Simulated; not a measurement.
Start from this file.

```
CELL_PARAMETERS angstrom
3.95141 0.00000 0.00000
0.00000 3.95141 0.00000
0.00000 0.00000 5.58384
ATOMIC_POSITIONS crystal
Zn 0.00000 0.50000 0.76307
Zn 0.50000 0.00000 0.23693
Se 0.50000 0.50000 0.50000
S 0.00000 0.00000 0.00000
```

Question: Say what kind of structure these coordinates give.

Answer: The solid is Zn₂SeS. It belongs to space group P-4m2 (No. 115) and has a primitive tetragonal lattice. It has 4 atoms to the cell (2 Zn, 1 Se, 1 S). Around each Zn lie two Se and two S in a tetrahedral arrangement (2.46 Å to Se, 2.38 Å to S). About every Se there are four Zn in a tetrahedral arrangement at 2.46 Å. Each S has four Zn in a tetrahedral arrangement at 2.38 Å. The bonds build a three-dimensional framework.

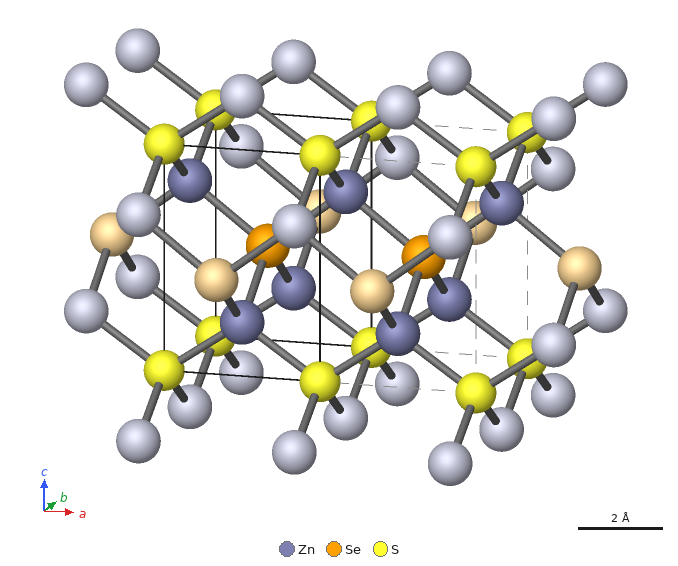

An orthographic ball-and-stick view of the structure, slightly off an axis. The picture spans 2×1×1 cells, one conventional unit cell being drawn with solid lines. The bonded neighbours beyond the faces are included, in fainter colours. Colours: zinc blue, selenium orange, sulfur yellow.

The initial geometry was a structure listed in the Materials Project. It is drawn as it came out of a relaxation with DFT, PBE, plane waves, PAW.

A run of the PBE relaxation behind this (4 atoms in its input) took 8.9 s of wall time on 2 threads of Intel Xeon Platinum 8488C (Sapphire Rapids), with a peak memory of 0.41 GiB. Launch command: `dft run input.yaml --threads 2 --pin off --max-ram 2211MiB --backend cpu --events-out ev --progress --plain --runs-dir out`. The host was shared, so the time is rough. The program was a development build.
